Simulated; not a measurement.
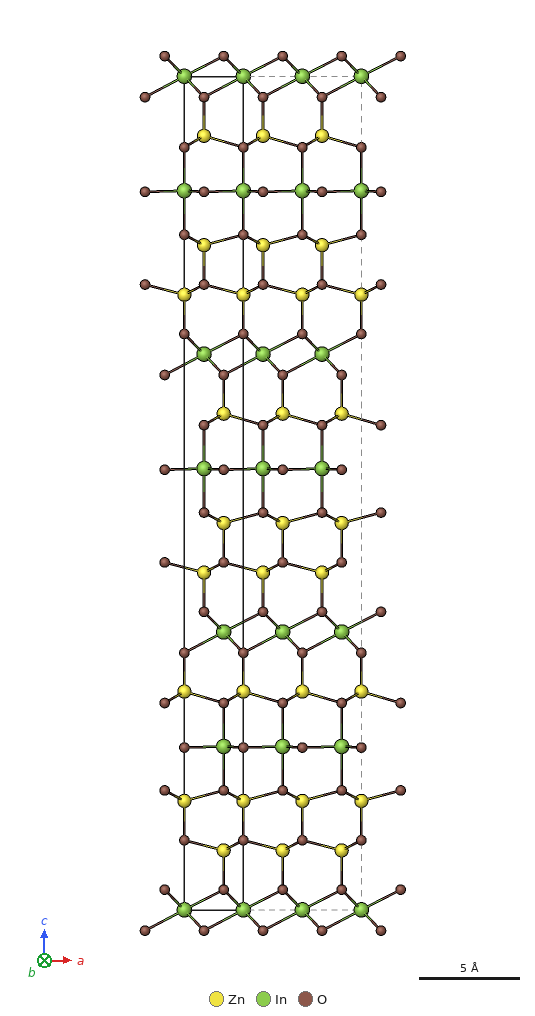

View along the b axis, drawn as a ball-and-stick model. Shown are 3×1×1 repeats of the conventional unit cell, one of them outlined in solid lines. Some atoms of the next cells are drawn as well.

The lattice constants are a = 3.409 Å, b = 3.409 Å, c = 41.713 Å, α = 90.00°, β = 90.00°, γ = 120.00°.

A stick is drawn for In–O up to 2.70 Å, O–Zn up to 2.44 Å (cut-off distances).

The composition is Zn$_{3}$In$_{2}$O$_{6}$.

Q: Which Bravais lattice does it have?

A: Rhombohedral (trigonal R) lattice; the crystal system is trigonal.

Q: Which atoms are bonded to Zn?

A: Each Zn has four O in a distorted tetrahedral arrangement at about 1.9 to 2.1 Å.

Q: How highly coordinated are the atoms?

A: Taking every contact within bonding distance, one finds O 3 to 4 (mean 3.8).

Its origin is a structure listed in the Materials Project. This is the structure after a relaxation with DFT, r2SCAN, plane waves, PAW.

The r2SCAN relaxation behind this (11 atoms in its input) took 29 s (wall time) on one NVIDIA H100 GPU, with 2 threads of AMD EPYC 7R13 (Zen 3). The host was shared with other jobs. The program was a development build.
